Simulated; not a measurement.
System: NaGdSe₂, space group R-3m (No. 166), 4 atoms in the primitive cell.

```
Gd Se Na
1.0
     2.08535    1.20398    6.91235
    -2.08535    1.20398    6.91235
     0.00000   -2.40796    6.91235
Gd Se Na
1 2 1
Direct
  0.00000 0.00000 0.00000
  0.25547 0.25547 0.25547
  0.74453 0.74453 0.74453
  0.50000 0.50000 0.50000
```

Level of theory: LDA, built-in PAW, collinear spin, ferromagnetic start, no spin-orbit coupling, 8×8×8 k mesh, 420 eV cutoff, Fermi-Dirac smearing of 0.05 eV.

What does the calculation give for the electronic structure? The path is Γ–L–B1|B–Z–Γ–X|Q–F–P1–Z|L–P.

A semiconductor. The gap along this path is 1.13 eV and indirect, from the valence-band top at Γ to the conduction-band bottom at Z; the smallest direct gap within one spin is 1.53 eV, at Γ. The top filled level has spin up and the bottom empty one spin down. The two spin channels differ: the cell has a net moment of 7.0 μB, with spin up in the majority.

The run ends ferromagnetic, with 7.00 μB a cell. Spin-orbit coupling is left out, which matters for Gd and Se. The magnetic state is the one that this start led to; another may lie lower. The PAW data sets were made with another functional. Semilocal functionals put the empty 4f levels of Gd too low. LDA, GGA and most meta-GGA functionals understate gaps. The cell is at −3 GPa in this functional. The cell comes from a database of computed structures, and whether it is the stable form of this composition wasn't checked. In reduced coordinates of the cell that was run, L is (0.5, 0, 0), B1 is (0.5, 0.187, −0.187), B is (0.813, 0.5, 0.187), Z is (0.5, 0.5, 0.5), X is (0.343, 0, −0.343), Q is (0.657, 0.343, 0), F is (0.5, 0.5, 0), P1 is (0.657, 0.657, 0.187) and P is (0.813, 0.343, 0.343).

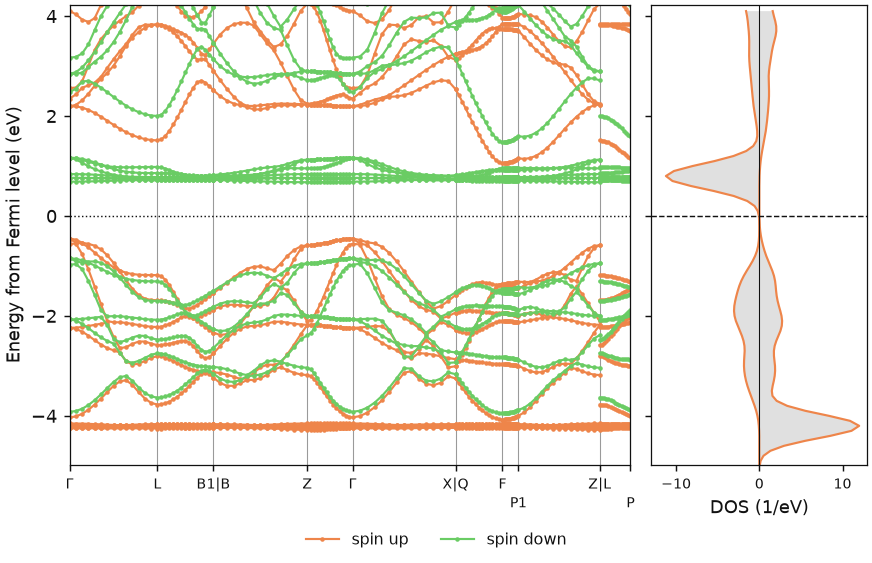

Band structure and density of states. Energies are counted from the Fermi level. Spin-down states are drawn negative. The DOS curve is built from the levels of the k mesh with Gaussians 0.55 eV wide, which also blur the band edges; ripples of that width can come from the mesh.

Timing: the LDA band structure behind this (4 atoms in its input) took 86 s (wall time) on 2 threads of Intel Xeon at 2.5 GHz (Skylake/Cascade Lake), with a peak memory of 0.74 GiB. Launch command: `dft run input.yaml --threads 2 --pin off --max-ram 5632MiB --backend cpu --events-out ev --progress --plain --runs-dir out`. The host was shared, and the program was a development build.
